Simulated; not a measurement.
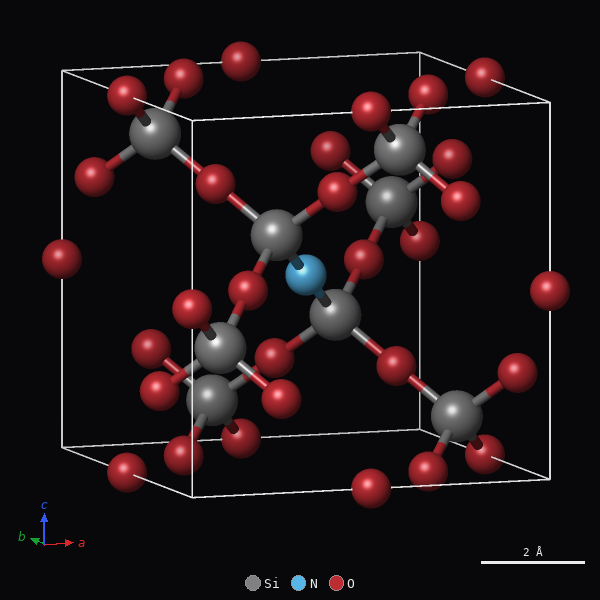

This ball-and-stick model is shown slightly off an axis. Lines trace the edges of the supercell. The host is SiO2, in a cell of 24 sites, and the cell is neutral.

What kind of defect was put in?

Nitrogen on an oxygen site (a substitutional impurity). It is bonded to two Si in a linear arrangement at about 1.7 Å.

The calculation used an electronic-structure code, DFT PBE, scalar-relativistic, plane waves, PAW, with plane waves to 420 eV, k-points on a 2×2×2 grid, Gaussian smearing of 0.01 eV, collinear spins.

Is there a net moment in the defective cell?

Yes, a net moment of 1.0 μB per cell in this solution, though bands are partly filled on the k-mesh, so it needn't be a moment of the defect.

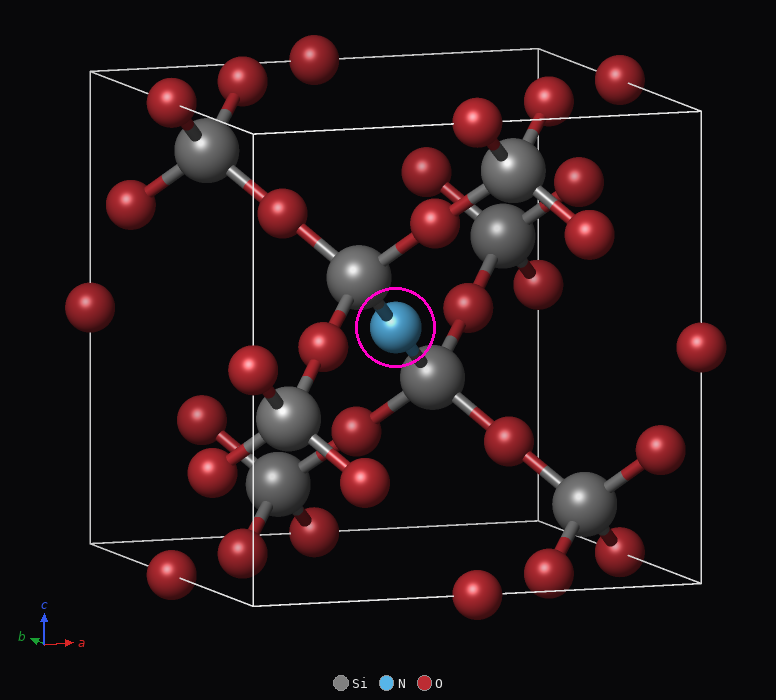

The same cell with a ring at the defect's site.

The atoms were relaxed in the host's cell with DFT PBE, scalar-relativistic, plane waves, PAW.

Cost: the PBE relaxation behind this (24 atoms in its input) took 9.2 s of wall time on 4 threads (processor not recorded). The program was a development build.
